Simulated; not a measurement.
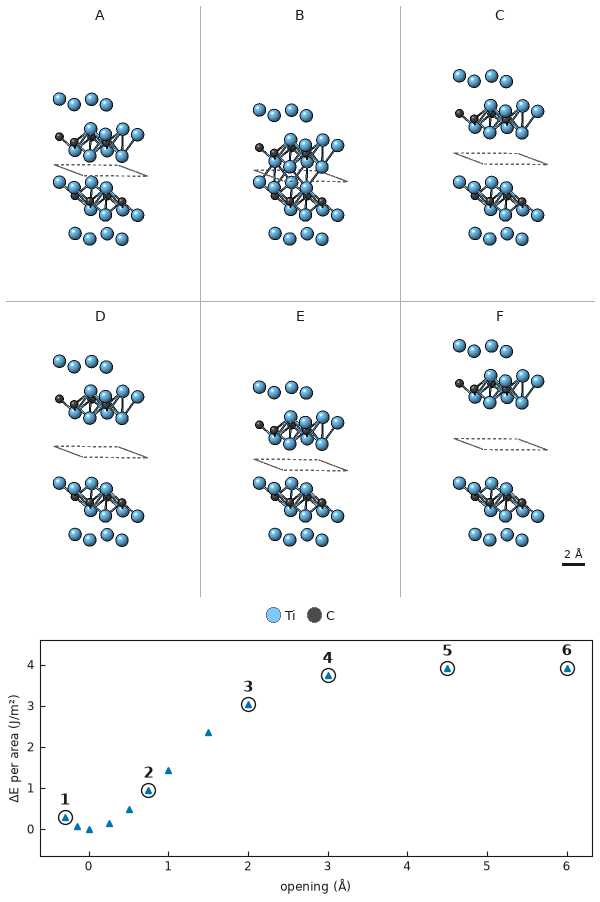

Solid Ti₂C (R-3m): the crystal is pulled apart rigidly along the normal of the (0 0 1) plane of the conventional cell, at a cut between a plane of Ti below and one of Ti above, 2.51 Å apart. One cut stands in each cell, which starts 14.3 Å high; nothing is relaxed, and the dashed outline marks the cut. The frames are shuffled; the numbered points of the plot belong to them. Style: ball-and-stick. Shown: the layers on both sides of the cut, from the side, nearly along the cut plane.

The calculation used DFT PBEsol, scalar-relativistic, plane waves, PAW. (plane-wave cutoff 420 eV; k-point mesh 17 × 17 × 4; occupations gaussian; smearing width 0.15 eV; no spin polarisation). Energies (free energies at the smearing named) are counted from the relaxed crystal.

Match the frames to the points.

Answer. Point 1 is frame B (the opening −0.30 Å, 0.293 J/m²); 2 is frame A (the opening 0.75 Å, 0.949 J/m²); 3 is frame E (the opening 2.00 Å, 3.038 J/m²); 4 is frame C (the opening 3.00 Å, 3.737 J/m²); 5 is frame D (the opening 4.50 Å, 3.914 J/m²); 6 is frame F (the opening 6.00 Å, 3.925 J/m²). At the widest opening, 6.00 Å, the energy has risen by 3.925 J/m², where the curve has levelled off: this is the ideal work of separation, the sum of the two unrelaxed surface energies of a slab 14.3 Å thick. The steepest rise lies between 0.75 Å and 1.00 Å, with a mean traction of about 20 GPa. Pressing the cut together by 0.30 Å costs 0.293 J/m².

Limits of the set-up: without a dispersion correction the spacing of layers or molecules that only dispersion holds together is unreliable.

Time and hardware: 12 of the runs behind this (PBEsol single point; inputs of 9 atoms) needed 17 to 24 s of wall time each (median 19 s), on 2 threads of Arm Neoverse V2. Launch command: `dft run input.yaml --threads 2 --pin off --max-ram 5120MiB --backend cpu --events-out ev --progress --plain --runs-dir out`. The hosts were shared with other jobs. The program was a development build.
